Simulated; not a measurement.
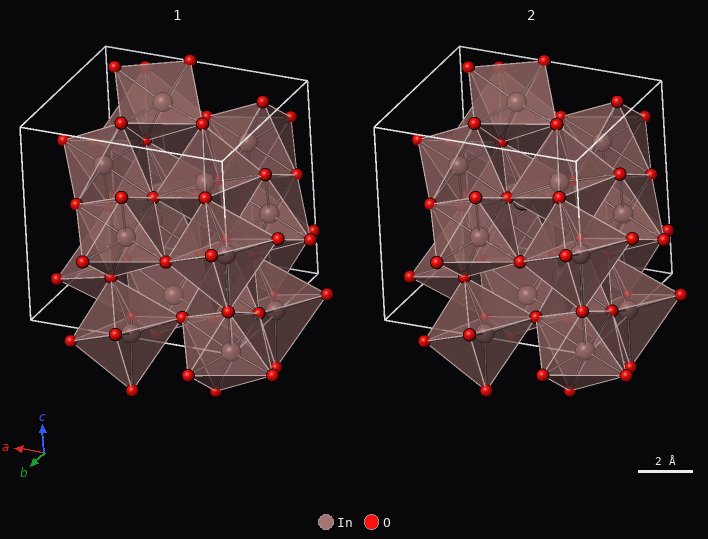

Two geometries of a defect cell of composition In$_{16}$O$_{23}$ (cell charge +1), drawn at one scale. One is the start of a relaxation, the other its converged end. A polyhedral model of the cell of the calculation (origin shifted), seen from a free direction.

All numbers below come from DFT PBE, scalar-relativistic, plane waves, PAW. Set-up: plane-wave cutoff 420 eV; k-point mesh 2 × 2 × 2; occupations gaussian; smearing width 0.01 eV; mesh shifted by (0.5, 0.5, 0.5); collinear spin; atoms relaxed in a fixed cell; force threshold 0.025 eV/Å; at most 45 steps.

### Which one is relaxed?

Structure 1 is the relaxed one. Case: O vacancy (site e), charge +1, atoms relaxed at the host's cell. The largest moves, 0.24 Å, are those of In atoms. Largest moves by element: In 0.24 Å, O 0.10 Å. The lattice vectors keep their values. Some distances before and after: In–O 2.363 → 2.206 Å, In–O 2.307 → 2.253 Å, In–O 2.191 → 2.143 Å, In–O 2.302 → 2.346 Å. Among the angles between lasting bonds that change: O–In–O 153.8° → 163.9°, O–In–O 86.7° → 94.3°, In–O–In 96.2° → 103.1°. After 3 accepted moves (4 points after the start) the energy has fallen by 0.340 eV per cell of the calculation. The largest force component goes from 1.1 to 0.023 eV/Å. 1 step only repeated the SCF at the same geometry. The run took 88 s on 4 threads of Intel(R) Xeon(R) 6975P-C (Granite Rapids) (shared host), peak memory 2.5 GiB.

Limits of the set-up: the periodic images lie only 8.1 Å apart, so the values are limited by the cell's size; the cell is charged, on a uniform background, and energies carry no finite-size correction.
